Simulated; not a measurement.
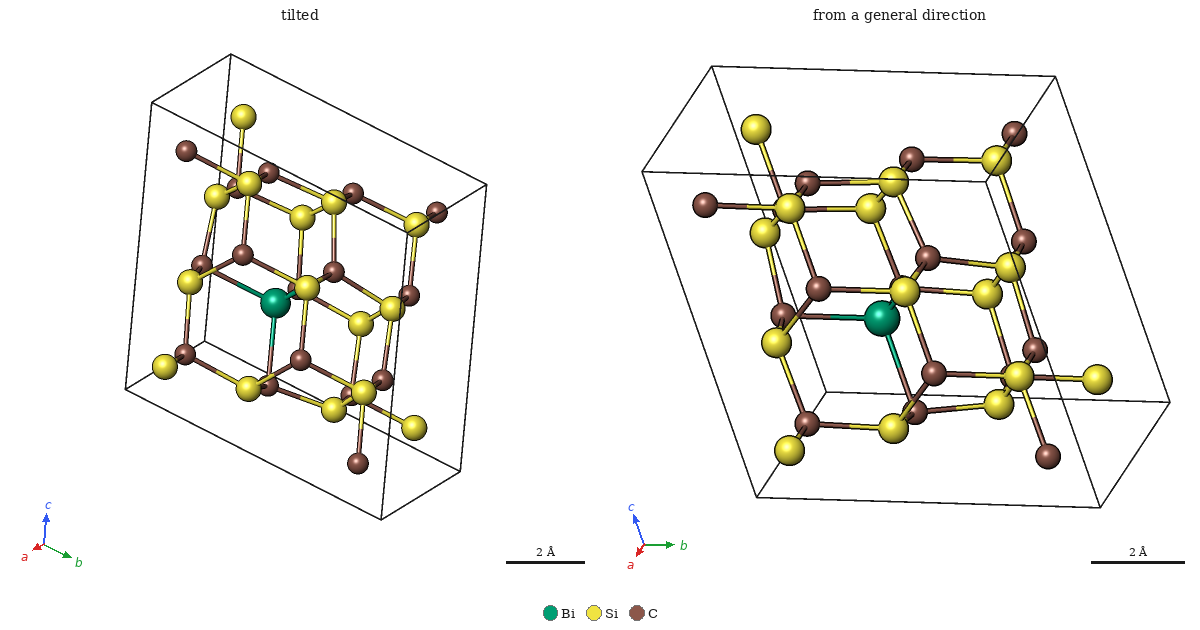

Crystal structure, ball-and-stick style, seen slightly off an axis and from a general direction. The edges of the supercell are marked. The host is SiC, in a cell of 32 sites, and the cell carries a charge of -1.

Q: Name the defect and give its surroundings.

A: Bismuth on a silicon site (a substitutional impurity). It is bonded to four C in a tetrahedral arrangement at about 2.2 Å.

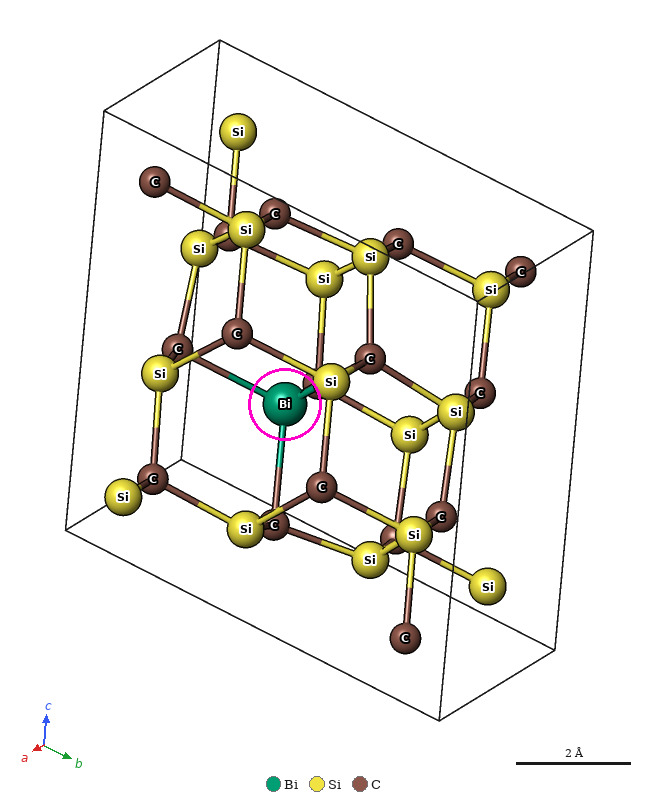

The same cell with a ring at the defect's site.

The atoms were relaxed in the host's cell with the program, DFT PBEsol, scalar-relativistic, plane waves, PAW.

The PBEsol relaxation behind this (32 atoms in its input) took 5.4 s of wall time on 8 threads of Arm Neoverse V2, with a peak memory of 0.7 GiB. The machine was shared, and the program was a development build.
